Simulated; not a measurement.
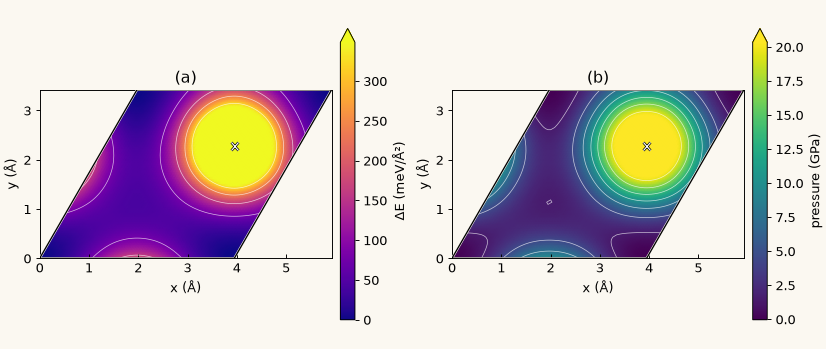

GeSe (Fm-3m, No. 225; 6 atoms in the cell). Gamma surface: rigid slide across a plane, one fault a cell; the plane is (1 1 1) of the conventional cell, and the faces at the cut hold Ge and Se. Places are given modulo a cell vector. The map is drawn in real space over the plane of the slide. Nothing is relaxed (rigid halves, spacing across the cut fixed). The scan uses a 6 × 6 grid; 9 points were computed and 26 follow by symmetry. At 1 point there is no value (left out of the scan, as a rule where atoms come close). Energies: meV/Å², counted from the lowest grid point. The band gap closes in part of the range. Method: DFT PBE+D3(BJ), scalar-relativistic, plane waves, PAW. Settings: cutoff 420 eV, k-mesh 10×10×4 in the order of the run's cell vectors, gaussian smearing 0.03 eV, no spin polarisation.

Panel (a) is the energy; panel (b) is the computed pressure, in GPa.

In the figure: a smooth colour map with a few white contour lines, crosses at grid points without a value, the outline of one cell of the plane, one colour for all values above the top of the scale. Between grid points the surface is interpolated.

### How does the pressure vary over the map, and what is it at the lowest grid point?

Leaving out the highest fifth of the energies, it runs from 0.0 GPa at (0/6, 0/6) of the cell vectors to 10.2 GPa at (0/6, 3/6) of the cell vectors. At the lowest grid point, (0/6, 0/6) of the cell vectors, it is 0.0 GPa.

```
slide along a2 ↓, slide along a1 →   0/6  1/6   2/6   3/6   4/6   5/6
                               5/6   1.8  1.8  10.0  20.3  20.3  10.0
                               4/6   7.0  2.0   7.0  20.3     –  20.3
                               3/6  10.2  2.7   2.7  10.2  20.3  20.3
                               2/6   7.0  2.7   1.5   2.7   7.0  10.0
                               1/6   1.8  2.0   2.7   2.7   2.0   1.8
                               0/6   0.0  1.8   7.0  10.2   7.0   1.8
```

PAW datasets: the set soft_1.

Cost: the run behind this (6 atoms in its input) needed 18 min of wall time on 2 threads of Arm Neoverse N1. The command was `dft run input.yaml --threads 2 --pin off --max-ram 4096MiB --backend cpu --events-out ev --progress --plain --runs-dir out`. The host was shared, so the time is rough. The program was a development build.
